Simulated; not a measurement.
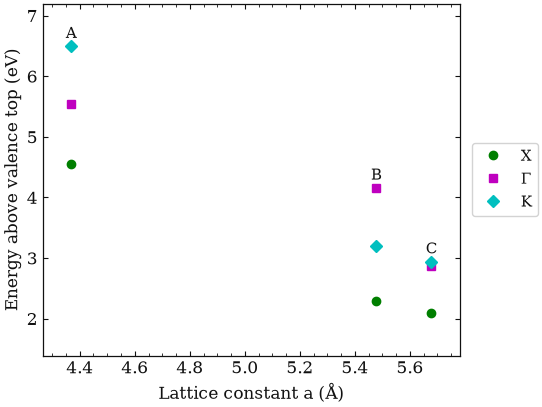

Lowest conduction level at each named k point, counted from the valence-band top at Γ, for three zincblende crystals against the lattice constant, each in a cell relaxed with r2SCAN. All by the program with HSE06, without spin-orbit coupling, no moments; potentials: built-in PAW set.

### Which letter is which compound? They are AlP, AlAs and AlN.

A is AlN; B is AlP; C is AlAs.

### How does the value at Γ change from N to As?

AlN 5.55, AlP 4.16 and AlAs 2.88 eV: it falls at each step to the heavier element.

### With the valence top at Γ, which of these have their lowest conduction level there too?

Not one of them; AlN has it at X, AlP has it at X and AlAs has it at X.

```csv
compound,a (Å),k mesh,X (eV),Γ (eV),K (eV)
AlN,4.370,8×8×8,4.55,5.55,6.50
AlP,5.479,6×6×6,2.28,4.16,3.20
AlAs,5.678,6×6×6,2.09,2.88,2.94
```

The k mesh is thin for exact exchange. The PAW data sets were made with another functional. The usual form of AlN is wurtzite. AlAs: spin-orbit coupling is left out, which matters for As.

Cost: 3 timed runs behind this (HSE06 single point; inputs of 2 atoms) took 27 to 57 s of wall time each, on 2 threads (processor not recorded). Launch command: `dft run input.yaml --threads 2 --pin off --max-ram 2211MiB --backend cpu --events-out ev --progress --plain --runs-dir out`. The program was a development build.
